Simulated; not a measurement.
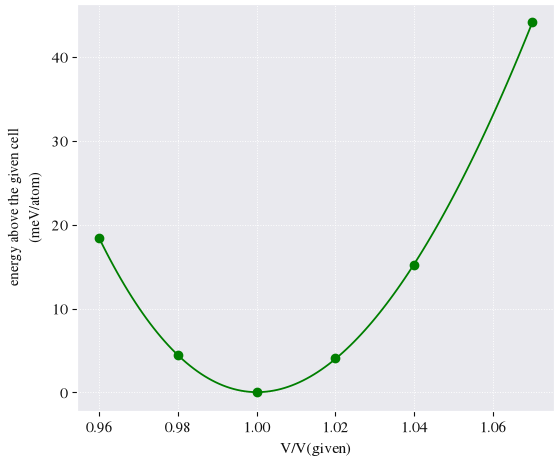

Plotted: energy above the given cell against V/V(given) for LaB₂Ir₃, space group P6/mmm (No. 191).

Structure:
```
La B Ir
1.0
     5.57332    0.00000    0.00000
    -2.78666    4.82664    0.00000
     0.00000    0.00000    3.09580
La B Ir
1 2 3
Direct
  0.00000 0.00000 0.00000
  0.33333 0.66667 0.00000
  0.66667 0.33333 0.00000
  0.50000 0.00000 0.50000
  0.50000 0.50000 0.50000
  0.00000 0.50000 0.50000
```

Calculation: plane-wave density functional theory, PAW datasets, Gaussian smearing 0.05 eV: equation of state, the given cell scaled in volume with shape and atoms relaxed at each volume (as far as symmetry leaves them free); third-order Birch-Murnaghan fit. Level: r2SCAN, no spin polarisation.

| setting | value |
| --- | --- |
| PAW set | soft_2 |
| wave cutoff | 500 eV |
| k mesh | 6×6×10 |
| symmetry use | detected |

V(given) is 13.88 Å³/atom.

Give the fitted equation-of-state parameters.

A third-order Birch–Murnaghan fit gives V0 = 13.88 Å³/atom, B0 = 241 GPa and B′ = 5.5.

Is there a gap?

No, the levels on the k mesh show a metal at every point.

The computed values:

| V/V(given) | energy above the given cell (meV/atom) |
| --- | --- |
| 0.96 | 18.45 |
| 0.98 | 4.44 |
| 1.00 | 0.00 |
| 1.02 | 4.13 |
| 1.04 | 15.21 |
| 1.07 | 44.12 |

Wall-clock times with 6 atoms in the input, where recorded: r2SCAN fixed-volume relaxation (5 runs), 19 to 58 s each; r2SCAN single point, 39 s. They ran on 4 threads of Arm Neoverse V1. Launch command: `dft run input.yaml --threads 4 --pin off --max-ram 8192MiB --backend cpu --events-out ev --progress --plain --runs-dir out`. This isn't a like-for-like benchmark. The hosts were shared, so the times are rough. The program was a development build.
